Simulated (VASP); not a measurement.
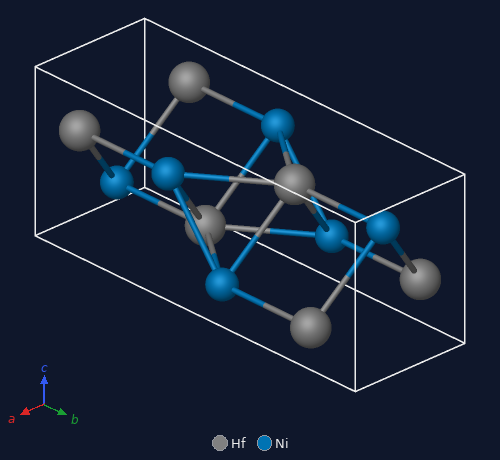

HfNi, space group Cmcm (No. 63), a = 3.202 Å, b = 9.834 Å, c = 4.035 Å, α = 90.00°, β = 90.00°, γ = 90.00°

```tsv
site	Wyckoff	x	y	z
Hf	4c	0.0000	0.8610	0.2500
Ni	4c	0.0000	0.5843	0.2500
```

Origin: a cell listed in the Materials Project, as set up for an electronic-structure calculation.

Question: Compute the Voronoi cell of each site (no radii): faces and volume.

Answer:
```csv
site,faces above 1 % of the sphere,volume (Å³),solid angle by neighbour (%)
Hf,15,16.88,Ni 76 Hf 24
Ni,11,14.88,Hf 76 Ni 24
```

Weighted by multiplicity the volumes add up to the cell volume, 127.0 Å³.

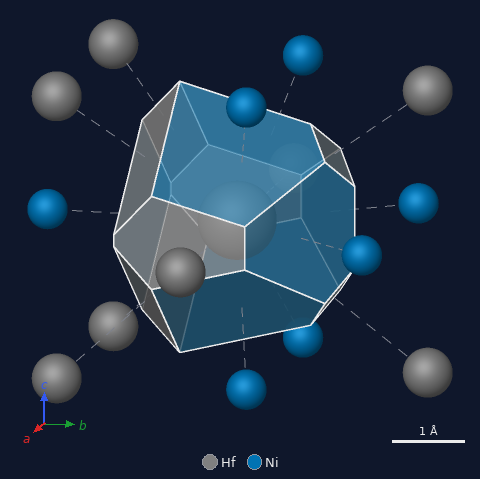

The computed Voronoi cell of Hf, with the neighbours that bound it.

Run time: the PBE single point behind this (4 atoms in its input) took 8.1 min on one MPI rank of AMD EPYC 9R45 (Zen 5). Launch command: `mpirun -np 1 vasp_std > vasp.out`. The host was shared with other jobs, which can slow a run.
